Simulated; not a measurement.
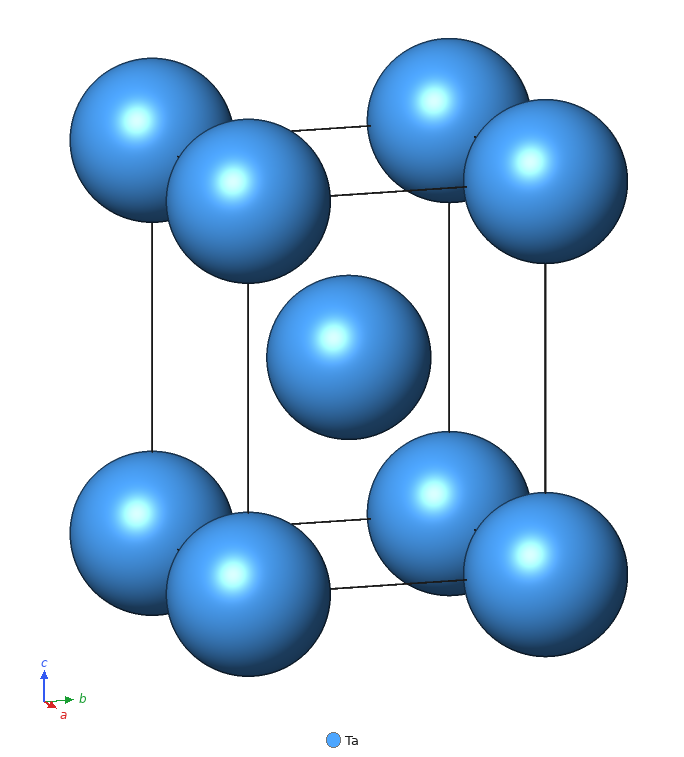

Crystal structure, spheres-only style, seen slightly off an axis. The parallelepiped is the conventional unit cell.

How many atoms belong to the cell?

2 (tantalum), counting shared atoms by their share.

To which lattice type does it belong?

Body-centred tetragonal.

What space-group symmetry does the structure have?

I4/mmm (No. 139), with Ta on 2a.

The structure was taken from a structure as deposited in the Crystallography Open Database. The cell was then strained or its atoms displaced on purpose. A calculation with the program used it as input.

At this level of theory the cell isn't at rest (stretched, at -28 GPa), so its distances can differ from those at equilibrium, the more so the softer the solid.

Cost: the PBEsol single point behind this needed 16 s of wall time on one thread (processor not recorded). The program was a development build.
